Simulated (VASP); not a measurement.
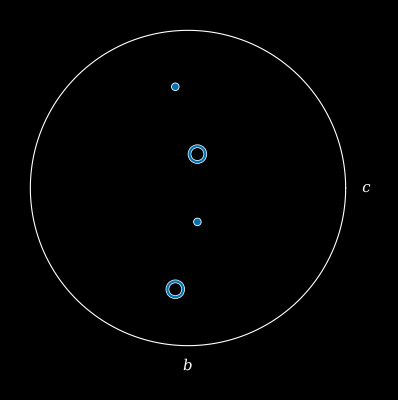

Stereographic projection: filled dots lie in the upper hemisphere, open rings in the lower. The a axis points at the viewer. The poles are all faces of one general form. Computed from the symmetry operations of a computed or model structure of composition Al2HgS4.

**Name the crystal class.**

-4 (S4), order 4, tetragonal system: one −4 axis.

**Which physical properties does it allow?**

It is not centrosymmetric; not polar, but piezoelectricity is allowed; it is not chiral.

Timing: the PBE single point behind this (7 atoms in its input) took 5.7 min on one MPI rank of Intel Xeon Platinum 8259CL (Skylake/Cascade Lake). The host was shared with other jobs, which can slow a run.
